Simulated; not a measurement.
**Mg₁₆HS₁₆ (cell with a defect): density, localisation and related maps**

```
CELL_PARAMETERS angstrom
-5.22976 -5.22976 5.22976
5.22976 5.22976 5.22976
-5.22976 5.22976 -5.22976
ATOMIC_POSITIONS crystal
Mg 0.00000 0.00312 0.00000
Mg 0.25155 0.99847 0.74847
Mg 0.00000 0.25000 0.75312
Mg 0.49692 0.99845 0.49692
Mg 0.25153 0.25000 0.50308
Mg 0.00000 0.50153 0.50308
Mg 0.74847 0.99847 0.25155
Mg 0.50308 0.25000 0.25153
Mg 0.24688 0.49688 0.24688
Mg 0.00000 0.75308 0.25153
Mg 0.75312 0.25000 0.00000
Mg 0.50308 0.50153 0.00000
Mg 0.25153 0.75308 0.00000
Mg 0.74847 0.50155 0.74847
Mg 0.49692 0.74692 0.74845
Mg 0.74845 0.74692 0.49692
S 0.00000 0.50953 0.00000
S 0.24985 0.49985 0.75142
S 0.00000 0.75157 0.75015
S 0.49843 0.49858 0.49843
S 0.24858 0.74843 0.49843
S 0.00000 0.00015 0.50157
S 0.75142 0.49985 0.24985
S 0.49843 0.74843 0.24858
S 0.24985 0.00142 0.24985
S 0.00000 0.25000 0.25953
S 0.75015 0.75157 0.00000
S 0.50157 0.00015 0.00000
S 0.25953 0.25000 0.00000
S 0.74047 0.99047 0.74047
S 0.50157 0.25000 0.75015
S 0.75015 0.25000 0.50157
H 0.00000 0.25000 0.00000
```

Spin-polarised.

Method: DFT PBE, scalar-relativistic, plane waves, PAW.

Core electrons are frozen (PAW), and the valence fields are smoothed inside the atomic spheres.

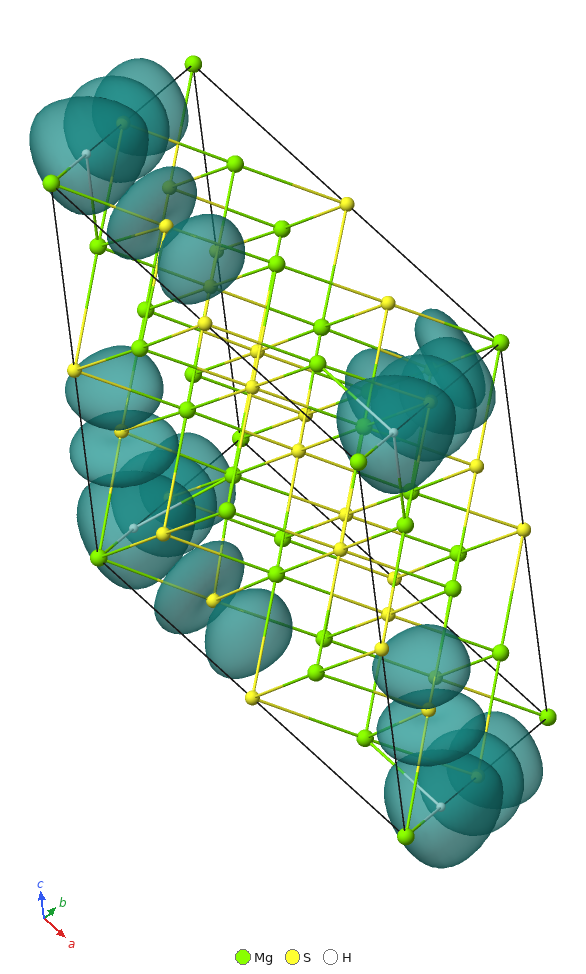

Figure 1. Isosurface of the spin density at +0.006 e/Å³ (teal), seen slightly off an axis. Sticks mark near contacts.

Describe the spin distribution.

The largest spin moments sit on H: +0.4 μB in one cell of 33 atoms, with smaller moments on S (up to +0.06 μB): with much of the spin spread outside that site. The cell of the calculation (33 atoms) carries 1.0 μB of net spin moment.

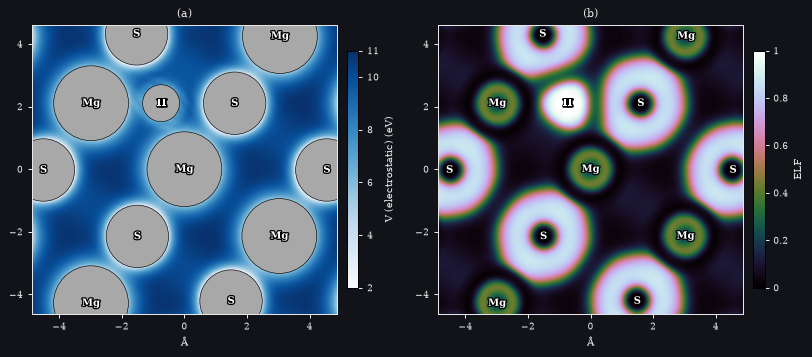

Figure 2. (a) electrostatic potential (local pseudopotential plus Hartree) felt by an electron; (b) electron localisation function on the (010) plane of the calculation cell. Grey discs cover the atomic cores in the potential map.

Describe what can be read from this map.

- Atoms in the plane: Mg, S and H.
- Mg–H (2.24 Å): the ELF climbs to about 1 towards the hydrogen.
- Mg–S (2.59 Å): the ELF peaks at about 0.90 in the valence shell of S, 0.9 Å from its nucleus, and falls to about 0.05 next to Mg (a largely ionic contact).
- Mg–S (2.65 Å): the ELF peaks at about 0.85 in the valence shell of S, 0.9 Å from its nucleus, and falls to about 0.05 next to Mg (a largely ionic contact).
- Outside the cores the potential energy rises away from the atoms and is highest about 2.2 Å from the nearest atoms; its zero is arbitrary.

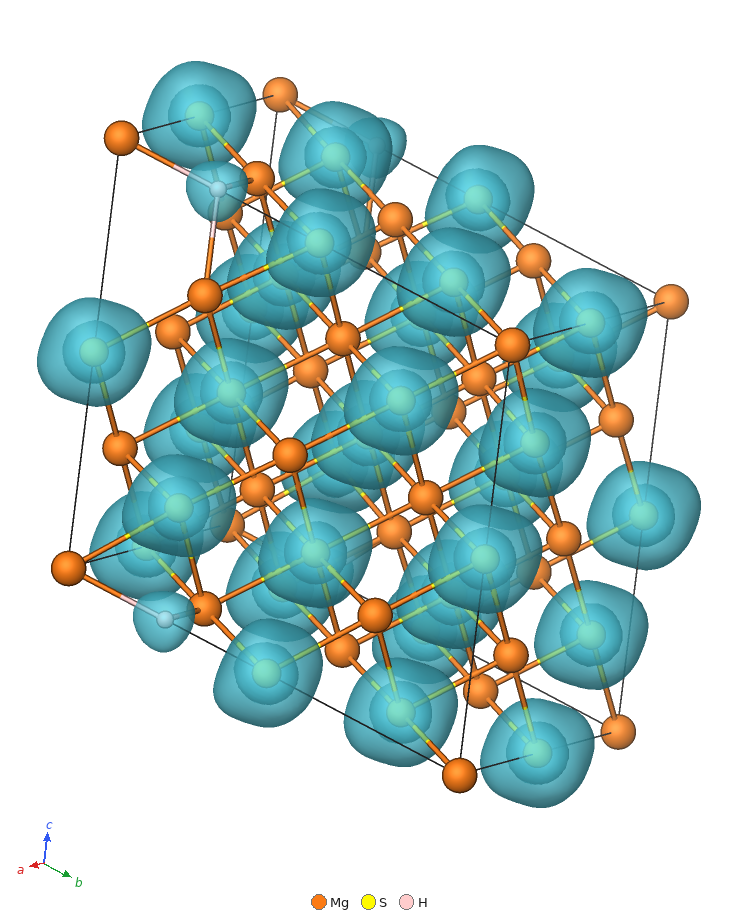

Figure 3. Isosurface of the ELF at 0.8 (cyan), seen slightly off an axis. Only the valence region is drawn (cores and ρ < 0.01 e/Å³ removed). Sticks mark near contacts.

Describe the localisation domains.

The surface consists of one region around a hydrogen nucleus and 16 regions wrapped around S (the valence shell of each), counted in one cell of 33 atoms. Regions shared between cells count once.

Metal or insulator at this level of theory?

It is gapped, with a Kohn–Sham gap of 0.90 eV on the k-point mesh, an upper bound to the gap of this method.

Timing: the PBE relaxation behind this (33 atoms in its input) took 70 s of wall time on 4 threads of Arm Neoverse V1, with a peak memory of 1.9 GiB. Command: `dft run input.yaml --threads 4 --pin off --max-ram 6144MiB --backend cpu --events-out ev --progress --plain --runs-dir out`. The host was shared, and the program was a development build.
